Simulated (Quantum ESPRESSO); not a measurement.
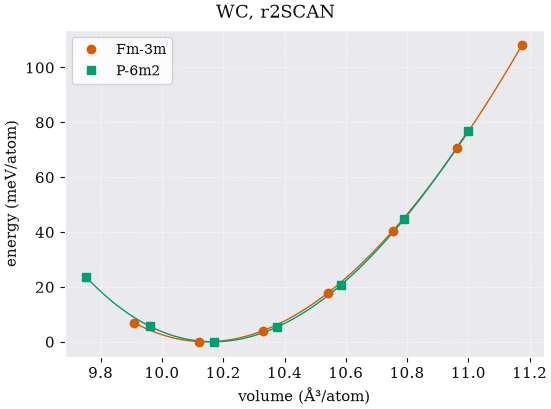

The figure shows the energy against volume, with one curve for each structure, for WC. Each energy curve has its own zero, so the curves don't rank the structures.

Calculation (Quantum ESPRESSO 7.5): plane-wave DFT, no spin polarisation; energies at scaled volumes of the given cell, shape and fractions fixed, counted from the fit's minimum, third-order Birch-Murnaghan fit. Level: r2SCAN.

```
       setting         value
   occupations   Fermi–Dirac
smearing width       0.05 eV
    potentials  SG15 PBE 1.2
   wave cutoff       1197 eV
density cutoff       4789 eV
```

Settings that differ: Fm-3m: k mesh 8×8×8; P-6m2: k mesh 5×5×4.

Give the values behind the plot as a table.

Fm-3m:
| volume (Å³/atom) | energy (meV/atom) |
| --- | --- |
| 9.91 | 7 |
| 10.12 | 0 |
| 10.33 | 4 |
| 10.54 | 18 |
| 10.75 | 40 |
| 10.96 | 71 |
| 11.17 | 108 |

P-6m2:
| volume (Å³/atom) | energy (meV/atom) |
| --- | --- |
| 9.75 | 23.53 |
| 9.96 | 5.64 |
| 10.17 | −0.01 |
| 10.38 | 5.38 |
| 10.58 | 20.65 |
| 10.79 | 44.82 |
| 11.00 | 76.95 |

Caveats: coarse k mesh (P-6m2); potentials made for another functional.

Of two timed runs behind this (r2SCAN equation of state; inputs of 2 atoms), the shorter took 5.8 min of wall time and the longer 15 min, on 2 to 4 MPI ranks of AMD EPYC 9R45 (Zen 5) or Arm Neoverse V1. Launch command of the longer: `OMP_NUM_THREADS=1 mpirun -n 2 pw.x -nk 2 -in pw.in > pw.out`. The hosts were shared, so the times are rough.
